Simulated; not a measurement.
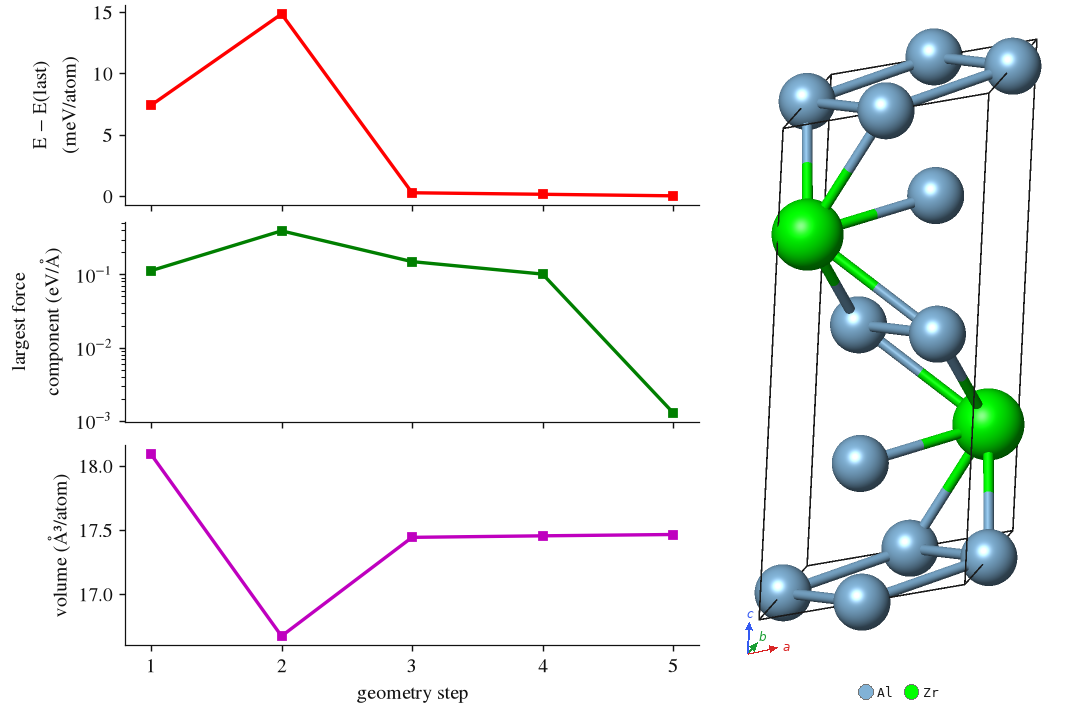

Beside the plot: the structure at the start.

History of a geometry optimisation. Atoms and cell relax. A closing SCF on a freshly chosen basis isn't drawn.

```
crystal:
  lattice:
    - [0.0, 4.060947, 0.0]
    - [4.060947, 0.0, 0.0]
    - [2.030474, 2.030474, -8.774704]
  atoms:
    - { symbol: Al, position: [0.5, 0.0, 0.0] }
    - { symbol: Al, position: [0.0, 0.5, 0.0] }
    - { symbol: Al, position: [0.75, 0.25, 0.5] }
    - { symbol: Al, position: [0.25, 0.75, 0.5] }
    - { symbol: Al, position: [0.37498, 0.37498, 0.25004] }
    - { symbol: Al, position: [0.62502, 0.62502, 0.74996] }
    - { symbol: Zr, position: [0.11886, 0.11886, 0.76228] }
    - { symbol: Zr, position: [0.88114, 0.88114, 0.23772] }
  symmetry: { detect: false }
kpoints:
  mp_grid: { grid: [5, 5, 5], shift: [0, 0, 0] }
magnetization:
  spin_polarized: false
scf:
  occupations: { method: fermi_dirac }
  eigensolver: { kind: davidson }
hamiltonian:
  pseudopotentials: { kind: paw }
  xc: pbe
basis:
  ecutwfc: 420
output:
  forces: true
  stress: true
  eigenvalues: true
relax:
  max_steps: 40
  cell: {}
```

Launched with:
```bash
dft run input.yaml --threads 1 --pin off --max-ram 2560MiB --backend cpu --events-out ev --progress --plain --runs-dir out
```

### How did the optimisation end?

The optimisation met its thresholds at geometry 5, counting the start as the first. The energy fell by about 7.4 meV/atom from the first step to the last. Step 2 went uphill and was rejected by the line search. The largest force component goes from about 0.11 eV/Å at the start to 1.3 × 10⁻³ eV/Å at the end, with a peak of 0.39 eV/Å at step 2.

### What happens to the cell?

The volume shrinks from 18.1 to 17.5 Å³ per atom (−3 %), overshooting to 16.7 at step 2. The start was expanded.

Cost: the calculation behind this (8 atoms in its input) took 2.9 min on one thread of Intel Xeon Platinum 8375C (Ice Lake). The host was shared, and the program was a development build.
